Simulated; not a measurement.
Single-point calculation of HfSiO$_{4}$ (part 2 of 2)

Continued. System: HfSiO$_{4}$ (I4₁/amd, 36 atoms in the cell). Method: DFT PBE, scalar-relativistic, plane waves, PAW, no spin polarisation; cutoff 420 eV, 2×2×2 k-mesh, Gaussian smearing of 0.02 eV. The structure derives from a Materials Project entry. It belongs to a series of runs on one base structure; here: the perfect crystal in a cell of 36 atoms.

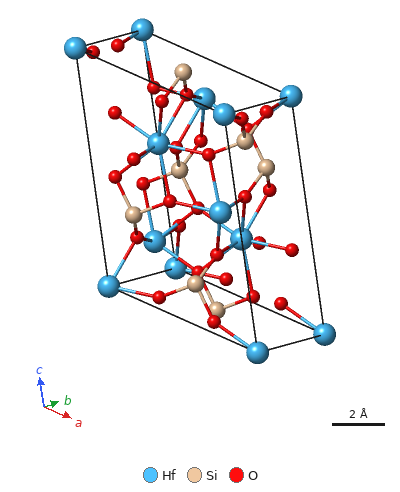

Fig. 1: The structure as given in the input (ball-and-stick view of the cell of the calculation, seen slightly off an axis).

**What the program printed, continued**
```
  k-point 0: bands = ["-50.8932", "-50.8914", "-50.8914", "-50.8878", "-50.8878", "-50.8860", "-19.6784", "-19.6784", "-19.6784", "-19.6784", "-19.6696", "-19.6696", "-19.6030", "-19.6030", "-19.6010", "-19.5947", "-19.5947", "-19.5913", "-19.5099", "-19.5099", "-19.5022", "-19.5022", "-19.5022", "-19.5022", "-9.3966", "-8.7350", "-8.7350", "-8.6392", "-8.6392", "-8.4027", "-8.1942", "-8.1942", "-7.6248", "-7.5129", "-7.4674", "-7.4674", "-7.1051", "-7.1051", "-7.1051", "-7.1051",
      "-7.0482", "-7.0482", "-7.0164", "-7.0164", "-6.9756", "-6.9756", "-6.9756", "-6.9756", "-0.7930", "-0.7918", "-0.7918", "-0.7899", "-0.7880", "-0.7880", "-0.7880", "-0.7880", "-0.7861", "-0.7861", "-0.7818", "-0.7818", "-0.7785", "-0.7785", "-0.7772", "-0.7772", "-0.7772", "-0.7772", "-0.7744", "-0.7744", "-0.7698", "-0.7698", "-0.7691", "-0.7691", "-0.7688", "-0.7688", "-0.7687", "-0.7658", "-0.7658", "-0.7658", "-0.7658", "-0.7637",
      "-0.7612", "-0.7612", "-0.7583", "-0.7583", "-0.7566", "-0.7566", "-0.7524", "-0.7524", "-0.7524", "-0.7524", "2.0340", "2.3368", "2.3368", "3.6047", "3.6631", "3.6631", "3.9212", "3.9212", "3.9457", "4.2526", "4.2526", "4.4336", "4.4336", "5.1740", "5.3687", "5.3687", "5.3687", "5.3687", "5.4115", "5.6989", "5.9866", "5.9866", "5.9866", "5.9866", "6.3546", "6.3546", "6.4269", "6.5273", "6.5273", "6.5873",
      "6.5873", "6.7845", "6.8268", "6.8268", "7.2183", "7.2183", "7.2575", "7.2575", "7.2575", "7.2575", "7.3566", "7.3566", "7.3566", "7.3566", "7.5593", "7.5593", "7.6193", "7.6193", "8.0923", "8.0923", "8.3180", "8.3180", "8.5032", "8.5032", "8.6230", "8.6230", "8.6230", "8.6230", "8.8479", "8.8479", "8.8924", "8.9440", "9.0541", "9.0541", "9.0908", "9.0908", "9.1118", "9.1948", "9.1948", "9.1948",
      "9.1948", "9.6293", "15.2893", "15.4524", "15.4524", "15.5930", "15.6036", "15.7283", "15.7283", "15.9348", "15.9348", "15.9567", "15.9567", "16.0556", "16.0556", "16.0556", "16.0556", "16.6203", "16.6760", "16.7141", "16.7141", "16.8247", "16.8247", "16.8620", "16.8620", "17.3705", "17.3705"]
  k-point 1: bands = ["-50.8927", "-50.8927", "-50.8896", "-50.8896", "-50.8865", "-50.8865", "-19.6815", "-19.6815", "-19.6724", "-19.6724", "-19.6724", "-19.6724", "-19.6036", "-19.6036", "-19.5972", "-19.5972", "-19.5932", "-19.5932", "-19.5074", "-19.5074", "-19.5074", "-19.5074", "-19.4996", "-19.4996", "-9.1139", "-9.1139", "-8.8456", "-8.8456", "-8.4677", "-8.4677", "-7.8233", "-7.8233", "-7.6609", "-7.6609", "-7.5965", "-7.5965", "-7.1198", "-7.1198", "-7.0697", "-7.0697",
      "-7.0697", "-7.0697", "-7.0037", "-7.0037", "-7.0037", "-7.0037", "-6.9595", "-6.9595", "-0.7933", "-0.7933", "-0.7898", "-0.7898", "-0.7866", "-0.7866", "-0.7863", "-0.7863", "-0.7863", "-0.7863", "-0.7857", "-0.7857", "-0.7759", "-0.7759", "-0.7756", "-0.7756", "-0.7756", "-0.7756", "-0.7754", "-0.7754", "-0.7717", "-0.7717", "-0.7696", "-0.7696", "-0.7693", "-0.7693", "-0.7688", "-0.7688", "-0.7655", "-0.7655", "-0.7639", "-0.7639",
      "-0.7639", "-0.7639", "-0.7592", "-0.7592", "-0.7550", "-0.7550", "-0.7550", "-0.7550", "-0.7500", "-0.7500", "2.5472", "2.5472", "2.8152", "2.8152", "2.8218", "2.8218", "4.0129", "4.0129", "4.4925", "4.4925", "4.7810", "4.7810", "4.8867", "4.8867", "4.8867", "4.8867", "4.9335", "4.9335", "5.9969", "5.9969", "6.0046", "6.0046", "6.2089", "6.2089", "6.4413", "6.4413", "6.4413", "6.4413", "6.6553", "6.6553",
      "6.6981", "6.6981", "6.8060", "6.8060", "7.1065", "7.1065", "7.1686", "7.1686", "7.1686", "7.1686", "7.4316", "7.4316", "7.4316", "7.4316", "7.7206", "7.7206", "7.9173", "7.9173", "8.0000", "8.0000", "8.2055", "8.2055", "8.3449", "8.3449", "8.5842", "8.5842", "8.6609", "8.6609", "8.7489", "8.7489", "8.7489", "8.7489", "8.7514", "8.7514", "8.8961", "8.8961", "9.3092", "9.3092", "9.3092", "9.3092",
      "9.5816", "9.5816", "15.3224", "15.3224", "15.7412", "15.7412", "15.7720", "15.7720", "15.8579", "15.8579", "15.8579", "15.8579", "16.0565", "16.0565", "16.1697", "16.1697", "16.2218", "16.2218", "16.6380", "16.6380", "16.8767", "16.8767", "16.9585", "16.9585", "17.3135", "17.3135", "17.3135"]
  k-point 2: bands = ["-50.8914", "-50.8914", "-50.8914", "-50.8878", "-50.8878", "-50.8878", "-19.6755", "-19.6755", "-19.6752", "-19.6506", "-19.6464", "-19.6464", "-19.6405", "-19.6405", "-19.6401", "-19.5486", "-19.5473", "-19.5473", "-19.5425", "-19.5425", "-19.5411", "-19.5050", "-19.5048", "-19.5048", "-9.0132", "-9.0132", "-8.6254", "-8.6128", "-8.5209", "-8.5209", "-7.9605", "-7.6876", "-7.6876", "-7.6016", "-7.4718", "-7.4718", "-7.2805", "-7.2805", "-7.2586", "-7.2062",
      "-7.2062", "-7.1739", "-7.0655", "-7.0655", "-7.0476", "-7.0322", "-7.0092", "-7.0092", "-0.8001", "-0.7974", "-0.7974", "-0.7906", "-0.7906", "-0.7885", "-0.7873", "-0.7873", "-0.7864", "-0.7848", "-0.7846", "-0.7846", "-0.7818", "-0.7805", "-0.7805", "-0.7780", "-0.7766", "-0.7766", "-0.7758", "-0.7758", "-0.7745", "-0.7741", "-0.7741", "-0.7717", "-0.7709", "-0.7709", "-0.7707", "-0.7681", "-0.7681", "-0.7680", "-0.7608", "-0.7608",
      "-0.7602", "-0.7602", "-0.7601", "-0.7592", "-0.7575", "-0.7555", "-0.7555", "-0.7542", "-0.7542", "-0.7534", "2.6481", "2.6481", "2.7599", "3.5571", "3.6837", "3.6837", "4.3905", "4.5485", "4.5485", "4.6090", "4.6605", "4.6605", "4.7211", "4.7211", "5.0753", "5.0753", "5.2811", "5.2811", "5.3598", "5.3992", "5.5606", "5.6337", "6.1601", "6.1601", "6.1673", "6.1673", "6.2651", "6.4417", "6.4417", "6.5200",
      "6.7114", "6.7114", "6.8238", "6.9117", "6.9284", "6.9284", "7.1109", "7.1109", "7.1719", "7.2336", "7.4209", "7.4384", "7.4384", "7.6012", "7.6575", "7.6575", "7.6843", "7.6843", "7.8748", "8.0787", "8.1105", "8.1105", "8.3444", "8.3931", "8.3931", "8.5444", "8.5778", "8.5778", "8.6921", "8.6921", "8.7027", "8.8344", "8.8344", "8.8350", "8.8350", "8.8453", "9.0464", "9.0464", "9.2824", "9.2824",
      "9.3907", "9.4220", "15.1895", "15.2494", "15.2494", "15.2881", "15.2881", "15.3421", "15.7661", "15.7661", "16.0576", "16.0576", "16.0745", "16.2324", "16.3347", "16.3347", "16.3433", "16.5327", "16.5327", "16.7934", "16.9413", "16.9413", "17.1501", "17.1501", "17.2154", "17.3685", "17.3685"]
  k-point 3: bands = ["-50.8896", "-50.8896", "-50.8896", "-50.8896", "-50.8896", "-50.8896", "-19.6648", "-19.6648", "-19.6648", "-19.6648", "-19.6619", "-19.6619", "-19.5930", "-19.5930", "-19.5918", "-19.5918", "-19.5918", "-19.5918", "-19.5240", "-19.5240", "-19.5240", "-19.5240", "-19.5240", "-19.5240", "-8.7473", "-8.7473", "-8.5674", "-8.5674", "-8.5674", "-8.5674", "-7.7167", "-7.7167", "-7.7167", "-7.7167", "-7.4059", "-7.4059", "-7.3022", "-7.3022", "-7.2230", "-7.2230",
      "-7.2230", "-7.2230", "-7.2198", "-7.2198", "-7.1995", "-7.1995", "-7.1995", "-7.1995", "-0.8010", "-0.8010", "-0.8010", "-0.8010", "-0.7933", "-0.7933", "-0.7927", "-0.7927", "-0.7841", "-0.7841", "-0.7841", "-0.7841", "-0.7825", "-0.7825", "-0.7825", "-0.7825", "-0.7818", "-0.7818", "-0.7762", "-0.7762", "-0.7758", "-0.7758", "-0.7758", "-0.7758", "-0.7698", "-0.7698", "-0.7686", "-0.7686", "-0.7686", "-0.7686", "-0.7607", "-0.7607",
      "-0.7587", "-0.7587", "-0.7587", "-0.7587", "-0.7571", "-0.7571", "-0.7571", "-0.7571", "-0.7547", "-0.7547", "3.5415", "3.5415", "3.6252", "3.6252", "3.6252", "3.6252", "4.7543", "4.7543", "4.7543", "4.7543", "4.8675", "4.8675", "4.8830", "4.8830", "5.1052", "5.1052", "5.1052", "5.1052", "5.2533", "5.2533", "5.4231", "5.4231", "5.4231", "5.4231", "6.1049", "6.1049", "6.1049", "6.1049", "6.3124", "6.3124",
      "6.7568", "6.7568", "6.8993", "6.8993", "6.8993", "6.8993", "7.1271", "7.1271", "7.1271", "7.1271", "7.1485", "7.1485", "7.6505", "7.6505", "7.6948", "7.6948", "7.6948", "7.6948", "8.0805", "8.0805", "8.0805", "8.0805", "8.3136", "8.3136", "8.4477", "8.4477", "8.4477", "8.4477", "8.6263", "8.6263", "8.6263", "8.6263", "8.6777", "8.6777", "8.7560", "8.7560", "9.0653", "9.0653", "9.1467", "9.1467",
      "9.1467", "9.1467", "14.9535", "14.9535", "14.9535", "14.9535", "14.9610", "14.9610", "16.0340", "16.0340", "16.0391", "16.0391", "16.1870", "16.1870", "16.1870", "16.1870", "16.5228", "16.5228", "16.5228", "16.5228", "17.3658", "17.3658", "17.6431", "17.6431", "17.6431", "17.6431", "18.2655"]
```

**Results in brief**

```json
{"quantity": "outcome", "value": "converged"}
{"quantity": "space group (tolerance 0.01 Å)", "value": "I4₁/amd (141)"}
{"quantity": "electrons treated", "value": "324"}
{"quantity": "free energy", "value": "−111815.1905 eV"}
{"quantity": "Fermi energy", "value": "12.291 eV"}
{"quantity": "gap on the k-point mesh", "value": "5.32 eV"}
{"quantity": "pressure", "value": "−0.01 GPa"}
{"quantity": "largest force (length of the vector)", "value": "0.017 eV/Å"}
{"quantity": "hardware", "value": "8 threads of Arm Neoverse V1, 24 GiB of memory available, shared host"}
{"quantity": "wall time", "value": "3.4 s (CPU time 25 s)"}
{"quantity": "peak memory", "value": "1.6 GiB"}
```

**Remarks**

Spin–orbit coupling is left out, which matters for Hf.
